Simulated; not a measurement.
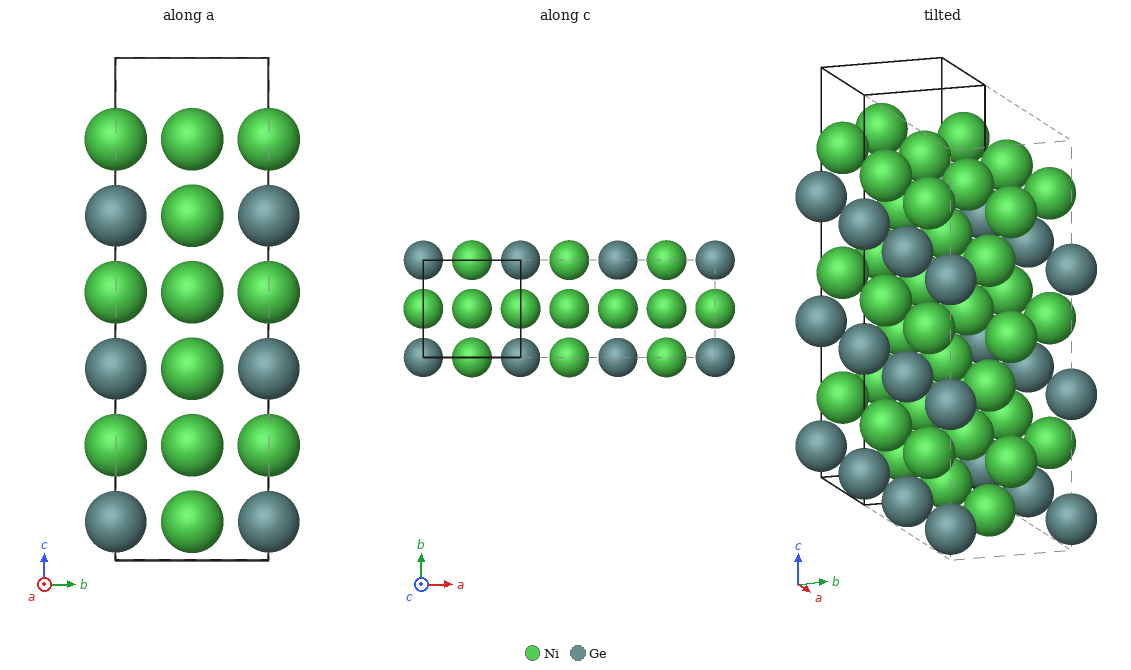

This spheres-only model is shown along the a axis, along the c axis and slightly off an axis. 3×1×1 cells are drawn; the solid outline is the conventional unit cell.

- The solid is Ni₃Ge.
- It belongs to space group P4mm (No. 99) and has a primitive tetragonal lattice.
- Cell content 9 Ni, 3 Ge; Z = 3.
- Ge takes three kinds of site: 1a with eight Ni; 1a with twelve Ni in a cuboctahedral arrangement; 1a with twelve Ni in a cuboctahedral arrangement.

The starting point was a structure listed in the Materials Project. The crystal was then opened or pressed together across a cut. A calculation with the program used it as input.

At this level of theory the run's own cell isn't at rest (stretched, at -6 GPa and forces up to 1.2 eV/Å), so its distances can differ from those at equilibrium, the more so the softer the solid.

The PBEsol single point behind this (12 atoms in its input) needed 2.3 min (wall time) on 2 threads of Intel Xeon at 2.5 GHz (Skylake/Cascade Lake), with a peak memory of 1.3 GiB. The host was shared, so the time is rough. The program was a development build.
